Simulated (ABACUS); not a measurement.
AlN: geometry relaxation (part 2 of 2)

Continued. System: AlN (F-43m, 2 atoms in the cell). Method: Kohn-Sham DFT of a periodic cell, LDA, PseudoDojo NC SR 0.4.1 LDA standard, no spin polarisation (ABACUS 3.10.1); cutoff 1142.88 eV, 8×8×8 k-mesh, fermi-dirac of 0.05 eV. The structure derives from a Materials Project entry.

Geometry of the input (Å; fractional positions):
```
-2.1840  0.0000  2.1840
0.0000  2.1840  2.1840
-2.1840  2.1840  0.0000
Al 0.0000  0.0000  0.0000
N  0.7500  0.7500  0.7500
```

What the program printed, continued
```
----------------------------------------------------------
     Energy           Rydberg                 eV
----------------------------------------------------------
 E_KohnSham     -25.6838284938       -349.4464139711
 E_Harris       -25.6746456709       -349.3214752559
 E_Fermi        0.6522402902         8.8741844117
----------------------------------------------------------

 PW ALGORITHM --------------- ION=   1  ELEC=   6--------------------------------

 Density error is 2.63670056804e-06
                          Error Threshold = 3.69575289374e-07
----------------------------------------------------------
     Energy           Rydberg                 eV
----------------------------------------------------------
 E_KohnSham     -25.6838343073       -349.4464930678
 E_Harris       -25.6892759504       -349.5205304204
 E_Fermi        0.6526754584         8.8801051796
----------------------------------------------------------

 PW ALGORITHM --------------- ION=   1  ELEC=   7--------------------------------

 Density error is 1.99610846787e-07
                          Error Threshold = 3.29587571005e-08
----------------------------------------------------------
     Energy           Rydberg                 eV
----------------------------------------------------------
 E_KohnSham     -25.6838345223       -349.4464959920
 E_Harris       -25.6851440993       -349.4643137013
 E_Fermi        0.6525171614         8.8779514381
----------------------------------------------------------

 PW ALGORITHM --------------- ION=   1  ELEC=   8--------------------------------

 Density error is 6.12677124254e-09
                          Error Threshold = 2.49513558483e-09
----------------------------------------------------------
     Energy           Rydberg                 eV
----------------------------------------------------------
 E_KohnSham     -25.6838345835       -349.4464968257
 E_KS(sigma->0) -25.6838345835       -349.4464968257
 E_Harris       -25.6835984636       -349.4432842493
 E_band         0.9603332296         13.0660039012
 E_one_elec     -0.9596710146        -13.0569940040
 E_Hartree      5.5671184400         75.7445322250
 E_xc           -8.4913227964        -115.5303735877
 E_Ewald        -21.7999592126       -296.6036614590
 E_entropy(-TS) -0.0000000000        -0.0000000000
 E_descf        0.0000000000         0.0000000000
 E_exx          0.0000000000         0.0000000000
 E_Fermi        0.6524725189         8.8773440457
----------------------------------------------------------

 charge density convergence is achieved
 final etot is -349.44649683 eV
 EFERMI = 8.8773440457 eV

 STATE ENERGY(eV) AND OCCUPATIONS    NSPIN == 1
[... levels at 8 further k points ...]

------------------------------------------------------------------------------------------
 TOTAL-FORCE (eV/Angstrom)
------------------------------------------------------------------------------------------
                       Al1         0.0000000000         0.0000000000         0.0000000000
                        N1         0.0000000000         0.0000000000         0.0000000000
------------------------------------------------------------------------------------------

----------------------------------------------------------------
 TOTAL-STRESS (KBAR)
----------------------------------------------------------------
       -46.2402275776         0.0000000000         0.0000000000
         0.0000000000       -46.2402275776         0.0000000000
         0.0000000000         0.0000000000       -46.2402275776
----------------------------------------------------------------
 TOTAL-PRESSURE: -46.240228 KBAR

 Largest gradient in force is 0.000000 eV/A.
 Threshold is 0.010000 eV/A.

 Largest gradient in stress is 46.240228 kbar.
 Threshold is 0.500000 kbar.

 Relaxation is not converged yet!
DIRECT COORDINATES
    atom                   x                   y                   z     mag                  vx                  vy                  vz
taud_Al1            0.0000000000        0.0000000000        0.0000000000  0.0000        0.0000000000        0.0000000000        0.0000000000
taud_N1            0.7500000000        0.7500000000        0.7500000000  0.0000        0.0000000000        0.0000000000        0.0000000000

                          Volume (Bohr^3) = 134.352658
                             Volume (A^3) = 19.908986

 Lattice vectors: (Cartesian coordinate: in unit of a_0)
            -0.492484           +0.000000           +0.492484
            +0.000000           +0.492484           +0.492484
            -0.492484           +0.492484           +0.000000
 Reciprocal vectors: (Cartesian coordinate: in unit of 2 pi/a_0)
            -1.015262           -1.015262           +1.015262
            +1.015262           +1.015262           +1.015262
            -1.015262           +1.015262           -1.015262

 -------------------------------------------
 STEP OF RELAXATION : 2
 -------------------------------------------

[... set-up of the moved cell ...]

 PW ALGORITHM --------------- ION=   2  ELEC=   1--------------------------------
 Notice: Threshold on eigenvalues was too large.
 hsover_error=0.080000 > DRHO=0.000391
 Origin diag ethr = 0.010000
 New diag ethr = 0.000005

 Density error is 0.000229058935
                          Error Threshold = 0.000004893649
----------------------------------------------------------
     Energy           Rydberg                 eV
----------------------------------------------------------
 E_KohnSham     -25.6837655941       -349.4455581756
 E_Harris       -25.6347414018       -348.7785498208
 E_Fermi        0.6278600234         8.5424738648
----------------------------------------------------------

[... 4 further cycles ...]
 PW ALGORITHM --------------- ION=   2  ELEC=   6--------------------------------

 Density error is 0.000000000818
                          Error Threshold = 0.000000000131
----------------------------------------------------------
     Energy           Rydberg                 eV
----------------------------------------------------------
 E_KohnSham     -25.6838466840       -349.4466614610
 E_KS(sigma->0) -25.6838466840       -349.4466614610
 E_Harris       -25.6839405686       -349.4479388259
 E_band         1.1916251245         16.2128915736
 E_one_elec     -0.4784956068        -6.5102667205
 E_Hartree      5.4800427277         74.5598063808
 E_xc           -8.5527235915        -116.3657742640
 E_Ewald        -22.1326702134       -301.1304268573
 E_entropy(-TS) -0.0000000000        -0.0000000000
 E_descf        0.0000000000         0.0000000000
 E_exx          0.0000000000         0.0000000000
 E_Fermi        0.6301462051         8.5735789624
----------------------------------------------------------

 charge density convergence is achieved
 final etot is -349.44666146097 eV
 EFERMI = 8.57357896239 eV

 STATE ENERGY(eV) AND OCCUPATIONS    NSPIN == 1
[... levels at 8 further k points ...]

------------------------------------------------------------------------------------------
 TOTAL-FORCE (eV/Angstrom)
------------------------------------------------------------------------------------------
                       Al1         0.0000000000         0.0000000000         0.0000000000
                        N1         0.0000000000         0.0000000000         0.0000000000
------------------------------------------------------------------------------------------

----------------------------------------------------------------
 TOTAL-STRESS (KBAR)
----------------------------------------------------------------
        48.9436050026        -0.0000000000         0.0000000000
         0.0000000000        48.9436050026         0.0000000000
         0.0000000000         0.0000000000        48.9436050026
----------------------------------------------------------------
 TOTAL-PRESSURE: 48.943605 KBAR

 Largest gradient in force is 0.000000 eV/A.
 Threshold is 0.010000 eV/A.

 Largest gradient in stress is 48.943605 kbar.
 Threshold is 0.500000 kbar.

 Relaxation is not converged yet!
DIRECT COORDINATES
    atom                   x                   y                   z     mag                  vx                  vy                  vz
taud_Al1            0.0000000000        0.0000000000        0.0000000000  0.0000        0.0000000000        0.0000000000        0.0000000000
taud_N1            0.7500000000        0.7500000000        0.7500000000  0.0000        0.0000000000        0.0000000000        0.0000000000

                          Volume (Bohr^3) = 137.414774
                             Volume (A^3) = 20.362744

 Lattice vectors: (Cartesian coordinate: in unit of a_0)
            -0.496197           +0.000000           +0.496197
            +0.000000           +0.496197           +0.496197
            -0.496197           +0.496197           +0.000000
 Reciprocal vectors: (Cartesian coordinate: in unit of 2 pi/a_0)
            -1.007664           -1.007664           +1.007664
            +1.007664           +1.007664           +1.007664
            -1.007664           +1.007664           -1.007664

 -------------------------------------------
 STEP OF RELAXATION : 3
 -------------------------------------------

[... set-up of the moved cell ...]

 PW ALGORITHM --------------- ION=   3  ELEC=   1--------------------------------
 Notice: Threshold on eigenvalues was too large.
 hsover_error=0.080000 > DRHO=0.000622
 Origin diag ethr = 0.010000
 New diag ethr = 0.000008

 Density error is 0.000536314991
                          Error Threshold = 0.000007770049
----------------------------------------------------------
     Energy           Rydberg                 eV
----------------------------------------------------------
 E_KohnSham     -25.6841472627       -349.4507510436
 E_Harris       -25.7602958640       -350.4868059167
 E_Fermi        0.6097668477         8.2963035798
----------------------------------------------------------

[... 4 further cycles ...]
 PW ALGORITHM --------------- ION=   3  ELEC=   6--------------------------------

 Density error is 0.000000001273
                          Error Threshold = 0.000000000274
----------------------------------------------------------
     Energy           Rydberg                 eV
----------------------------------------------------------
 E_KohnSham     -25.6843450097       -349.4534415295
 E_KS(sigma->0) -25.6843450097       -349.4534415295
 E_Harris       -25.6842295204       -349.4518702171
 E_band         1.0757209579         14.6359344854
 E_one_elec     -0.7184318744        -9.7747671171
 E_Hartree      5.5232012971         75.1470088416
 E_xc           -8.5220803529        -115.9488516129
 E_Ewald        -21.9670340795       -298.8768316410
 E_entropy(-TS) -0.0000000000        -0.0000000001
 E_descf        0.0000000000         0.0000000000
 E_exx          0.0000000000         0.0000000000
 E_Fermi        0.6772655270         9.2146702261
----------------------------------------------------------

 charge density convergence is achieved
 final etot is -349.45344152951 eV
 EFERMI = 9.21467022611 eV

 STATE ENERGY(eV) AND OCCUPATIONS    NSPIN == 1
 1/8 kpoint (Cartesian) = 0.00000 0.00000 0.00000 (1837 pws)
       1      -8.063382       0.003906
       2       6.884860       0.003906
       3       6.884860       0.003906
       4       6.884860       0.003906
       5      11.331485       0.000000
       6      19.461181       0.000000
       7      19.461181       0.000000
       8      19.461181       0.000000

 2/8 kpoint (Cartesian) = -0.12596 0.12596 0.12596 (1841 pws)
       1      -7.825062       0.031250
       2       5.710165       0.031250
       3       6.804347       0.031250
       4       6.804347       0.031250
       5      12.238209       0.000000
       6      18.892735       0.000000
       7      19.633553       0.000000
       8      19.633553       0.000000

 3/8 kpoint (Cartesian) = -0.25192 0.25192 0.25192 (1847 pws)
       1      -7.166827       0.031250
       2       3.589252       0.031250
       3       6.623235       0.031250
       4       6.623235       0.031250
       5      13.509643       0.000000
       6      17.890333       0.000000
       7      19.221822       0.000000
       8      19.221822       0.000000

 4/8 kpoint (Cartesian) = -0.37787 0.37787 0.37787 (1844 pws)
       1      -6.321110       0.031250
       2       1.696831       0.031250
       3       6.458311       0.031250
       4       6.458311       0.031250
       5      14.188880       0.000000
       6      17.113040       0.000000
       7      18.370292       0.000000
       8      18.370292       0.000000

 5/8 kpoint (Cartesian) = -0.50383 0.50383 0.50383 (1850 pws)
       1      -5.871015       0.015625
       2       0.875922       0.015625
       3       6.394128       0.015625
       4       6.394128       0.015625
       5      14.371126       0.000000
       6      16.804385       0.000000
       7      18.028132       0.000000
       8      18.028132       0.000000

 6/8 kpoint (Cartesian) = 0.00000 0.00000 0.25192 (1840 pws)
       1      -7.746058       0.023438
       2       5.771180       0.023438
       3       6.563947       0.023438
       4       6.563947       0.023438
       5      12.482040       0.000000
       6      18.559597       0.000000
       7      19.895243       0.000000
       8      19.895243       0.000000

[... levels at 2 further k points ...]

------------------------------------------------------------------------------------------
 TOTAL-FORCE (eV/Angstrom)
------------------------------------------------------------------------------------------
                       Al1         0.0000000000         0.0000000000         0.0000000000
                        N1         0.0000000000         0.0000000000         0.0000000000
------------------------------------------------------------------------------------------

----------------------------------------------------------------
 TOTAL-STRESS (KBAR)
----------------------------------------------------------------
        -0.3177193666         0.0000000000        -0.0000000000
        -0.0000000000        -0.3177193666        -0.0000000000
        -0.0000000000        -0.0000000000        -0.3177193666
----------------------------------------------------------------
 TOTAL-PRESSURE: -0.317719 KBAR

 Largest gradient in force is 0.000000 eV/A.
 Threshold is 0.010000 eV/A.

 Largest gradient in stress is 0.317719 kbar.
 Threshold is 0.500000 kbar.

 Relaxation is converged!

 --------------------------------------------
 !FINAL_ETOT_IS -349.4534415295078702 eV
 --------------------------------------------
```

Trajectory as extended XYZ (Å, eV, eV/Å), 3 frames, from step=0 to step=2
```
2
Lattice="-2.1840 0.0000 2.1840 0.0000 2.1840 2.1840 -2.1840 2.1840 0.0000" Properties=species:S:1:pos:R:3:forces:R:3 step=0 energy=-349.44650 pressure_GPa=-4.62
Al    0.0000    0.0000    0.0000    0.0000   0.0000   0.0000
N    -3.2760    3.2760    3.2760    0.0000   0.0000   0.0000
2
Lattice="-2.1512 0.0000 2.1512 0.0000 2.1512 2.1512 -2.1512 2.1512 0.0000" Properties=species:S:1:pos:R:3:forces:R:3 step=1 energy=-349.44666 pressure_GPa=4.89
Al    0.0000    0.0000    0.0000    0.0000   0.0000   0.0000
N    -3.2267    3.2267    3.2267    0.0000   0.0000   0.0000
2
Lattice="-2.1674 0.0000 2.1674 0.0000 2.1674 2.1674 -2.1674 2.1674 0.0000" Properties=species:S:1:pos:R:3:forces:R:3 step=2 energy=-349.45344 pressure_GPa=-0.03
Al    0.0000    0.0000    0.0000    0.0000   0.0000   0.0000
N    -3.2511    3.2511    3.2511    0.0000   0.0000   0.0000
```

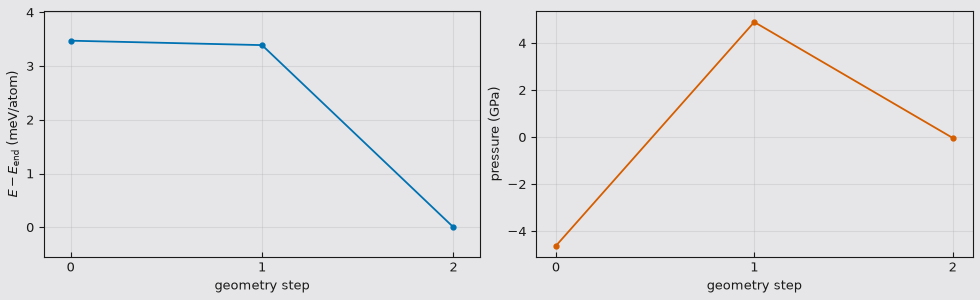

Figure 1. Progress of the relaxation, step by step (steps are counted from 0).

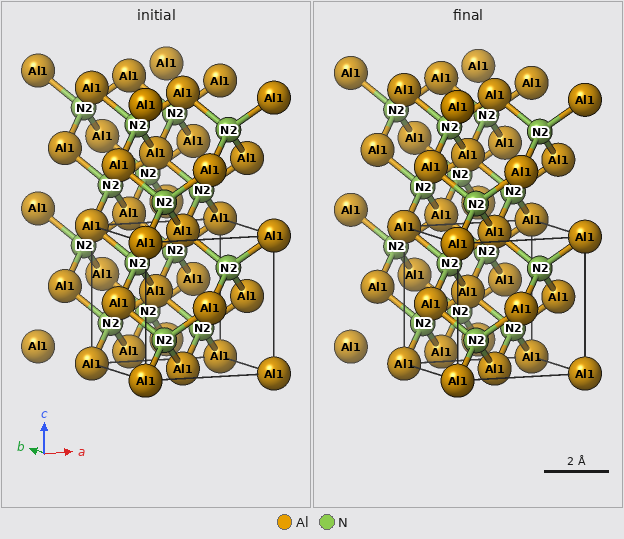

Figure 2. Before (left) and after (right) the relaxation, at one scale (ball-and-stick view of the cell 4 times as large as that of the calculation, set on its symmetry axes, repeated 1 × 2 × 2, seen slightly off an axis). The atoms keep their places relative to the cell (all moves are under 0.005 Å). The drawn cell changes as follows: a = b = c 4.368 → 4.335 Å (−0.8 %); the volume changes by −2.3 %. Distances before and after: Al1–N2 1.891 → 1.877 Å. The space group stays F-43m (No. 216). Over 2 geometry steps the energy falls by 3.5 meV per atom. All forces vanish by symmetry, so only the cell relaxes. The pressure goes from −4.62 to −0.03 GPa. (Atoms are counted from 1 in the order of the input.)

The command was `OMP_NUM_THREADS=1 mpirun -np 4 abacus > log`.
